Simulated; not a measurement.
# ZnO: single-point calculation (part 1 of 2)

ZnO (slab, 24 atoms in the cell), computed with DFT PBE+D3(BJ), scalar-relativistic, plane waves, PAW, no spin polarisation.

The structure derives from an entry of the Crystallography Open Database. It belongs to a series of runs on one base structure; here: the slab at its places in the relaxed adsorbed structure. Figures and captions count atoms from 1; the log counts them from 0 in places.

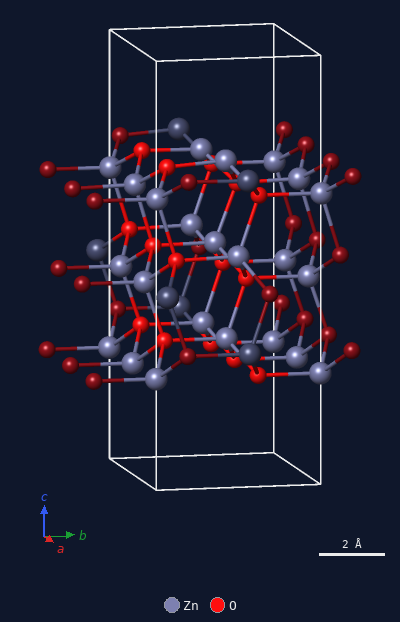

Fig. 1: The structure as given in the input (ball-and-stick view of the cell of the calculation, with the vacuum cut short, seen slightly off an axis; neighbours outside the cell are drawn fainter). An atom can appear more than once, as a periodic image. Near neighbours in the periodic cell (some may lie outside the picture): Zn has 3 O at 1.89 to 1.99 Å; O has 3 Zn at 1.89 to 1.99 Å; Zn has 4 O at 1.91 to 2.07 Å; O has 4 Zn at 1.96 to 2.07 Å.

Key numbers

| quantity | value |
| --- | --- |
| outcome | converged |
| electrons treated | 216 |
| free energy | −46641.4125 eV |
| vacuum level above the Fermi level, top face | 4.29 eV |
| vacuum level above the Fermi level, bottom face | 4.89 eV |
| Fermi energy | −0.402 eV |
| gap on the k-point mesh | 0.46 eV |
| vacuum level above the Fermi level (upper face) | 4.29 eV |
| largest force (length of the vector) | 1.760 eV/Å |
| hardware | 8 threads of Intel Xeon @ 2.50GHz (Skylake/Cascade Lake), 32 GiB of memory available, shared host |
| wall time | 10 s (CPU time 77 s) |
| peak memory | 2.6 GiB |

Input
```yaml
crystal:
  lattice:
    - [6.509489454, 0.0, 0.0]
    - [0.0, 5.2564237872, 0.0]
    - [0.0, 0.0, 24.576947105]
  atoms:
    - { symbol: Zn, position: [0.5, 0.9983827816, 0.3255082889] }
    - { symbol: Zn, position: [0.0, 0.9983827816, 0.3255082889] }
    - { symbol: O, position: [0.5, 0.6195172184, 0.3255082889] }
    - { symbol: O, position: [0.0, 0.6195172184, 0.3255082889] }
    - { symbol: Zn, position: [0.75, 0.4983827816, 0.3637377675] }
    - { symbol: Zn, position: [0.25, 0.4983827816, 0.3637377675] }
    - { symbol: O, position: [0.75, 0.1195172184, 0.3637377675] }
    - { symbol: O, position: [0.25, 0.1195172184, 0.3637377675] }
    - { symbol: Zn, position: [0.75, 0.9983827816, 0.4401967246] }
    - { symbol: Zn, position: [0.25, 0.9983827816, 0.4401967246] }
    - { symbol: O, position: [0.75, 0.6195172184, 0.4401967246] }
    - { symbol: O, position: [0.25, 0.6195172184, 0.4401967246] }
    - { symbol: Zn, position: [-0.0004733046, 0.4998093755, 0.4791336473] }
    - { symbol: Zn, position: [0.5005663939, 0.4989734756, 0.4770993886] }
    - { symbol: O, position: [8.4263e-06, 0.1210500417, 0.4764028752] }
    - { symbol: O, position: [0.4998539498, 0.1223520774, 0.475550363] }
    - { symbol: Zn, position: [-0.000266525, 1.0049052938, 0.5567051192] }
    - { symbol: Zn, position: [0.5007382474, 1.0110674163, 0.5550758657] }
    - { symbol: O, position: [-8.4098e-06, 0.6248743418, 0.5570012595] }
    - { symbol: O, position: [0.5017274007, 0.631954319, 0.5525727113] }
    - { symbol: Zn, position: [0.2555813421, 0.4856836879, 0.5868203453] }
    - { symbol: Zn, position: [0.7452438713, 0.4950101776, 0.592132326] }
    - { symbol: O, position: [0.2502279462, 0.1256661228, 0.5876888582] }
    - { symbol: O, position: [0.7501408649, 0.1364397018, 0.5865631891] }
basis:
  ecutwfc: 420
kpoints:
  mp_grid: { grid: [3, 3, 1] }
hamiltonian:
  xc: pbe
  dispersion: d3bj
scf:
  occupations: { method: gaussian, width: 0.05 }
output:
  forces: true
  eigenvalues: true
  write_density: true
  volumetric_format: npy
efield:
  axis: 3
  dipole_correction: true
  ramp_width: 0.04
```

Run as:
```bash
dft run input.yaml --threads 8 --pin off --max-ram 20480MiB --backend cpu --events-out ev --progress --plain --runs-dir out
```

What the program printed
```
Engine: dft, x86_64-unknown-linux-gnu
Pseudopotentials: kind: paw
Pseudopotential: Zn, paw, valence charge 12, recommended cutoff 420 eV (normal), Zn.paw
Pseudopotential: O, paw, valence charge 6, recommended cutoff 420 eV (normal), O.paw
Functional definition: PBE
  parameter kappa = 0.804
  parameter beta = 0.06672455060314922
  exchange = pbe_x(kappa = kappa, mu = beta*pi^2/3)
  correlation = pbe_c(beta = beta)
Crystal: 24 atoms, lattice volume = 840.940 Å³
Basis set: ecut = 420 eV, 16427 PW (Γ), exchange–correlation on 90×72×360 points (8 copies of the dense FFT grid, shifted against one another)
Bands: 132, of which v1, the nominal top of the filled ones, is band 108 counted from 1 (107 counted from 0)
Symmetry: 1 space group operations
Space group: P1 (ITA 1), of the structure as read, at distance tolerance 9.4e-5 Å
k-points: 5 of 9 (time reversal used)
Non-local potential: Zn, projectors of the file, l = 0: 2, l = 1: 2, l = 2: 3, l = 3: 1
Non-local potential: O, projectors of the file, l = 0: 2, l = 1: 2, l = 2: 1
PAW form: soft (Blöchl's): semilocal exchange-correlation on the pseudo side does not see the compensation charge
PAW one-centre angular grid: Zn, 590 points (default); XC on 64 Gauss nodes
PAW one-centre angular grid: O, 110 points (default); XC on 64 Gauss nodes
Initial density: superposition of atomic densities (neutral atoms: chi_scale 0, normalization atom), corrected by the library's trained network
Initial wavefunctions: pseudopotential atomic-orbital guess
Functional: x = pbe(κ = 0.804, μ = 0.2195149727645171), c = pbe(β = 0.06672455060314922)
SCF iter   1: F=—  HF=-46641.405622 eV  |F-HF|=—  |Δ(HF+E_count)|=         —  Δρ=1.26e-3  dr2=1.42e-2  ethr=1.77e-3  p=0.066 e·Å  D=1.43e-2 V/Å  ΔV_dip=-0.35 eV  dr2_dipole=4.20e-3  V_vac-E_F(+/−)=4.38/4.73 eV  ⟨swp⟩=7.6  Hψ=2995  notcnv=0  defer=46
efield: sawtooth ramp at fractional position 0.9388 (placed from the atoms, in the widest stretch of the axis that holds none; the zero of the levels goes with the place), width 0.0400; the density the first Hamiltonian is built on has a dipole p = 0.066 e·Å; the dipole correction subtracts the counter field D = 1.43e-2 V/Å, which shifts the + side's vacuum level by -0.35 eV against the − side's; the planar-averaged density in the ramp window peaks in size at 2.7e-6 e/Å³
preconditioner: auto → Resta (q_TF=auto, 2.175 Å⁻¹)  ε∞=3.8  [insulator: Δε(μ)=0.509 eV  Ē_g=11.250 eV  σ=0.050 eV  W_gap=1.00  n_scr=142 (ndim 8)  ℏωp=18.8 eV  f_vac=0.624  D(μ)=0.00/eV (n_scr^D=0)  ε∞_Penn≈3.8  vacuum switching on, ρ_ref=9.2e-3 e/Å³]
SCF iter   2: F=—  HF=-46641.411129 eV  |F-HF|=—  |Δ(HF+E_count)|=   5.51e-3  Δρ=6.10e-4  dr2=2.11e-3  ethr=6.55e-6  p=0.099 e·Å  D=2.12e-2 V/Å  ΔV_dip=-0.52 eV  dr2_dipole=1.32e-4  V_vac-E_F(+/−)=4.30/4.82 eV  ⟨swp⟩=2.6  Hψ=1315  notcnv=0  defer=93
SCF iter   3: F=—  HF=-46641.412024 eV  |F-HF|=—  |Δ(HF+E_count)|=   8.94e-4  Δρ=3.77e-4  dr2=9.54e-4  ethr=9.78e-7  p=0.107 e·Å  D=2.31e-2 V/Å  ΔV_dip=-0.57 eV  dr2_dipole=2.96e-5  V_vac-E_F(+/−)=4.30/4.86 eV  ⟨swp⟩=2.0  Hψ=1091  notcnv=0  defer=93
SCF iter   4: F=—  HF=-46641.412247 eV  |F-HF|=—  |Δ(HF+E_count)|=   2.23e-4  Δρ=1.18e-4  dr2=1.20e-4  ethr=4.42e-7  p=0.112 e·Å  D=2.41e-2 V/Å  ΔV_dip=-0.59 eV  dr2_dipole=7.50e-7  V_vac-E_F(+/−)=4.29/4.88 eV  ⟨swp⟩=2.0  Hψ=1055  notcnv=0  defer=93
SCF iter   5: F=—  HF=-46641.412326 eV  |F-HF|=—  |Δ(HF+E_count)|=   7.87e-5  Δρ=7.56e-5  dr2=4.24e-5  ethr=5.55e-8  p=0.112 e·Å  D=2.42e-2 V/Å  ΔV_dip=-0.59 eV  dr2_dipole=3.75e-7  V_vac-E_F(+/−)=4.29/4.88 eV  ⟨swp⟩=2.0  Hψ=1097  notcnv=0  defer=93
SCF iter   6: F=—  HF=-46641.412449 eV  |F-HF|=—  |Δ(HF+E_count)|=   1.23e-4  Δρ=2.28e-5  dr2=3.92e-6  ethr=1.96e-8  p=0.113 e·Å  D=2.43e-2 V/Å  ΔV_dip=-0.60 eV  dr2_dipole=6.34e-9  V_vac-E_F(+/−)=4.29/4.88 eV  ⟨swp⟩=2.0  Hψ=1097  notcnv=0  defer=93
SCF iter   7: F=—  HF=-46641.412454 eV  |F-HF|=—  |Δ(HF+E_count)|=   4.78e-6  Δρ=1.40e-5  dr2=1.49e-6  ethr=1.82e-9  p=0.113 e·Å  D=2.43e-2 V/Å  ΔV_dip=-0.60 eV  dr2_dipole=1.78e-8  V_vac-E_F(+/−)=4.29/4.89 eV  ⟨swp⟩=2.0  Hψ=1105  notcnv=0  defer=93
SCF iter   8: F=-46641.412454 eV  HF=-46641.412454 eV  |F-HF|=8.02e-8  |Δ(HF+E_count)|=   3.13e-8  Δρ=3.09e-6  dr2=7.26e-8  ethr=4.63e-11  p=0.113 e·Å  D=2.43e-2 V/Å  ΔV_dip=-0.60 eV  dr2_dipole=1.10e-9  V_vac-E_F(+/−)=4.29/4.89 eV  ⟨swp⟩=18.0  Hψ=4655  notcnv=0
SCF 1 converged in 8 iterations: F = -46641.412454 eV  dr2 = 7.26e-8
  greatest PAW one-centre occupation: 0.989 electrons in one spin orbital (limit 2), on the Zn atom at site 21 (counted from 0), in its partial waves of l = 2
SCF converged after 8 iterations
Free energy (F): -46641.412454 eV
Harris-Foulkes:  -46641.412454 eV  (|F-HF|=8.02e-8)
Internal energy: -46641.412454 eV  (E = F + TS)
E sigma→0 (E₀):  -46641.412454 eV
Fermi energy:    -0.401933 eV
Dipole field:    D = 0.024340 V/Å  (p = 0.113116 e·Å, saw-weighted, corrected)
Work function:   Φ+ = 4.2881 eV   Φ− = 4.8863 eV
Levels:          The Fermi level and band energies are counted from a zero that moves with the ramp; work functions are not
--- Per-component energies (eV) ---
  E_band       = -1370.639615
  E_kinetic    = 3657.335365
  E_local      = -250395.688940  (includes V_loc(G=0)·N_el)
  E_nonlocal   = 8004.901219
  E_hartree    = 122180.444080
  E_xc         = -2514.431365
  E_vxc        = -1731.375042  (∫ρ·V_xc dr)
  E_paw        = -23876.449347  (= ΣΔE_a)
  E_vpaw       = -5266.805933  (= ΣTr[D̂ρ^β])
  E_aug_tail   = 0.024975  (compensation charges beyond the density's cutoff)
  E_efield     = 0.001377  (sawtooth field / dipole correction)
  E_vefield    = 0.042815  (∫n·V_field dr)
  E_ewald      = 96306.492703
  E_disp       = -4.042519  (pairwise vdW)
  E_smearing   = -0.000000  (= −TS)
  E_closure    = -0.000000  (closes the sum)
  Σ components = -46641.412454   (vs F -46641.412454, Δ=0.00e0)
--- Forces (eV/Å), atoms counted from 1 ---
  atom   1  Zn    -0.00043001    -1.32449689     1.15621811
  atom   2  Zn     0.00049467    -1.32857411     1.15464305
  atom   3  O     -0.00088555     0.70961897     0.14026639
  atom   4  O      0.00105626     0.71275189     0.12981276
  atom   5  Zn     0.02203746     0.64624029    -0.80229576
  atom   6  Zn    -0.02159610     0.64448270    -0.80130296
  atom   7  O      0.00211779     0.06633871    -1.03663070
  atom   8  O     -0.00264754     0.06642102    -1.03866312
  atom   9  Zn     0.06808771    -0.16769310     0.12718859
  atom  10  Zn    -0.07511035    -0.17237557     0.12364196
  atom  11  O      0.16302652     0.06201291     0.45501936
  atom  12  O     -0.14885604     0.03766266     0.51253748
  atom  13  Zn    -0.02699671    -0.08256279    -0.37562542
  atom  14  Zn     0.01585221    -0.11467037    -0.42294381
  atom  15  O      0.00500760     0.02412787     0.19333307
  atom  16  O      0.00449369     0.01620001     0.16405118
  atom  17  Zn    -0.02030465     0.13377523    -0.32100812
  atom  18  Zn     0.00610780     0.08354488    -0.22926386
  atom  19  O     -0.12308050     0.08584956     0.61464828
  atom  20  O      0.07594757    -0.07885163     1.16268814
  atom  21  Zn    -0.09853396    -0.33410841    -0.81214327
  atom  22  Zn     0.13316600    -0.33501662    -1.31141272
  atom  23  O      0.12397874     0.42543046     0.56031482
  atom  24  O     -0.10293121     0.22395224     0.65675907
  max |Σ_I F_I| component: 1.67e-4 eV/Å
--- Band table (eV; the first three rows and the last of 5) ---
```
